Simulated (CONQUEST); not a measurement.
**A series of single points on Be2C**

System: Be2C (Fm-3m, 6 atoms in the cell).
Method: Kohn-Sham DFT of a periodic cell, LDA, PseudoDojo NC LDA, no spin polarisation (CONQUEST 1.3).

The 7 runs differ only in the geometry, by an even scaling of the cell at fixed fractional positions. The structure derives from an entry of the Crystallography Open Database.

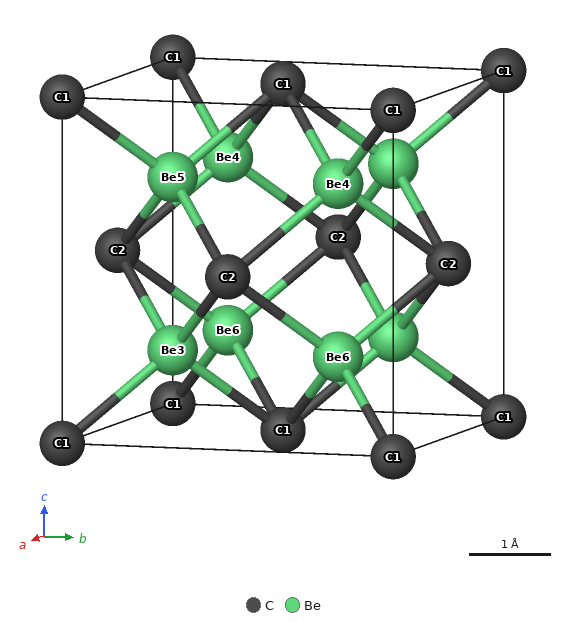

Figure 1. The structure of run 4 (ball-and-stick view of the cell 2 times as large as that of the calculation, set on its symmetry axes, seen slightly off an axis; atoms are numbered from 1 in the order of the input).

## Input of run 4
```
IO.Title Be2C
IO.Coordinates coords.dat
IO.FractionalAtomicCoords T
IO.Iprint 2
IO.Iprint_init 1
General.NumberOfSpecies 2
General.PseudopotentialType hamann
AtomMove.TypeOfRun static
AtomMove.FullStress T
Grid.PointsAlongX 32
Grid.PointsAlongY 32
Grid.PointsAlongZ 48
DM.SolutionMethod diagon
Diag.MPMesh T
Diag.GammaCentred T
Diag.MPMeshX 7
Diag.MPMeshY 7
Diag.MPMeshZ 5
Diag.kT 0.00183747
minE.SCTolerance 1e-6
SC.MaxIters 100
IO.AtomChargeOutput T
%block ChemicalSpeciesLabel
1 12.010 C
2 9.010 Be
%endblock
```

Command:
```bash
OMP_NUM_THREADS=1 Conquest
```

Lattice vectors (Å) and fractional positions of run 4:
```
   3.061772    0.000000    0.000000
   0.000000    3.061772    0.000000
   0.000000    0.000000    4.330000
C   0.000000  0.000000  0.000000
C   0.500000  0.500000  0.500000
Be  0.000000  0.500000  0.250000
Be  0.500000  0.000000  0.750000
Be  0.000000  0.500000  0.750000
Be  0.500000  0.000000  0.250000
```

Run 3 has the same physical settings and fractional positions; its lattice vectors (Å) are:
```
   3.041223    0.000000    0.000000
   0.000000    3.041223    0.000000
   0.000000    0.000000    4.300939
```

## Results, with one run withheld

| run | volume per atom (Å³) | free energy per atom, from the lowest run given (meV) | pressure (GPa) | gap on the mesh (eV) |
| --- | --- | --- | --- | --- |
| 1 | 6.359 | 5.36 | 8.38 | 1.37 |
| 2 | 6.495 | 0.00 | 4.57 | 1.35 |
| 3 | 6.630 | ? | ? | ? |
| 4 | 6.765 | 0.71 | −5.13 | 1.31 |
| 5 | 6.901 | 6.73 | −8.92 | 1.29 |
| 6 | 7.036 | 15.91 | −12.48 | 1.27 |
| 7 | 7.171 | 27.45 | −15.10 | 1.26 |

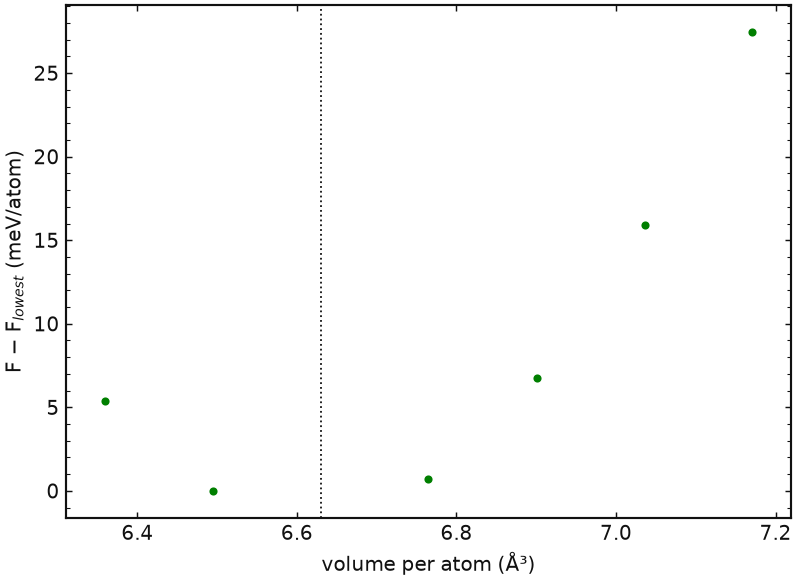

Figure 2. Free energy per atom of the runs given; the dotted line marks run 3.

Estimate the energy of run 3 from the others.

A cubic polynomial in V^(−2/3) (the Birch–Murnaghan form), fitted to the 6 runs given, misses them by at most 0.19 meV per atom. With x = V^(−2/3) − 0.27922 Å⁻², it reads F = 1.2809 − 1207.8 x + 1.2897e+05 x² − 99473 x³ (meV per atom). At run 3 it gives −1.51 meV per atom, and the run itself gives −1.74. The slope of the fit gives a pressure −dF/dV of −0.67 GPa there, and the run prints −0.73 GPa. The two needn't agree exactly: the fit is approximate, and the printed stress carries an error of its own. The fit has its minimum at 6.610 Å³ per atom, where V d²F/dV² gives 222 GPa: the bulk modulus at this level, since symmetry fixes the shape and the positions. The gap on the mesh goes, without turning, from 1.37 eV in run 1 to 1.26 eV in run 7; run 3 has 1.33 eV. These are gaps of this functional on this mesh, which can miss the band edges; they aren't the measured gap.

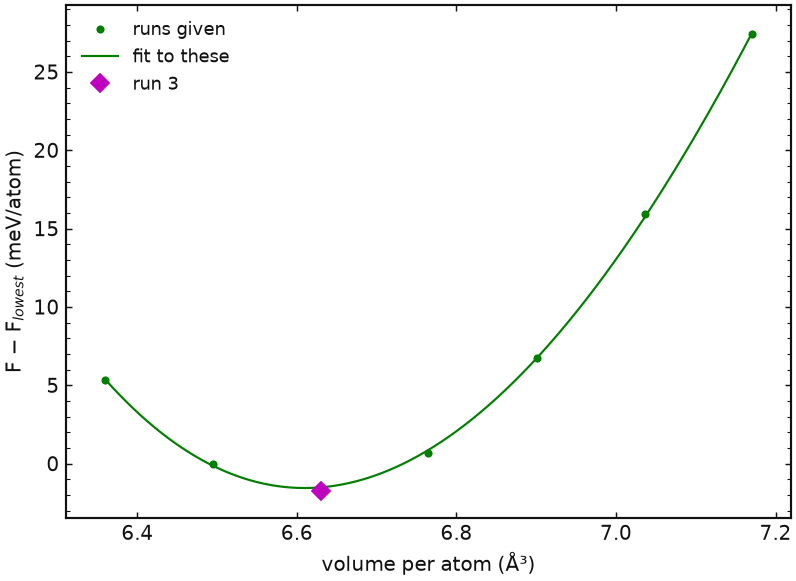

Figure 3. The fit and the withheld run.

## Some lines of the output (run 3)
```
[...]
      Using Fermi-Dirac smearing
          DFT Total Energy                 :       -67.289991961044635 Ha
          Free Energy (E-TS)               :       -67.399022390064118 Ha
          DFT Total Energy                 :       -67.389025023136924 Ha
          DFT Total Energy                 :       -67.394165511702738 Ha
          Free Energy (E-TS)               :       -67.394178437022532 Ha
          DFT Total Energy                 :       -67.394176971284224 Ha
          Free Energy (E-TS)               :       -67.394177864225867 Ha
          DFT Total Energy                 :       -67.394177766556538 Ha
          Free Energy (E-TS)               :       -67.394177825148162 Ha
          DFT Total Energy                 :       -67.394177814117967 Ha
      | Free Energy as E-TS      =       -67.394177825148162 Ha
      |* DFT total energy        =       -67.394177814117967 Ha
    force: Average pressure:     -0.73173955 GPa
```

Notes: With a small basis of atomic orbitals these values can differ much from converged plane-wave results.

Timing: 7 timed runs behind this (LDA equation of state) needed 54 to 73 s of wall time each (median 61 s), on one thread of Intel Xeon Platinum 8488C (Sapphire Rapids). The hosts were shared, so the times are rough.
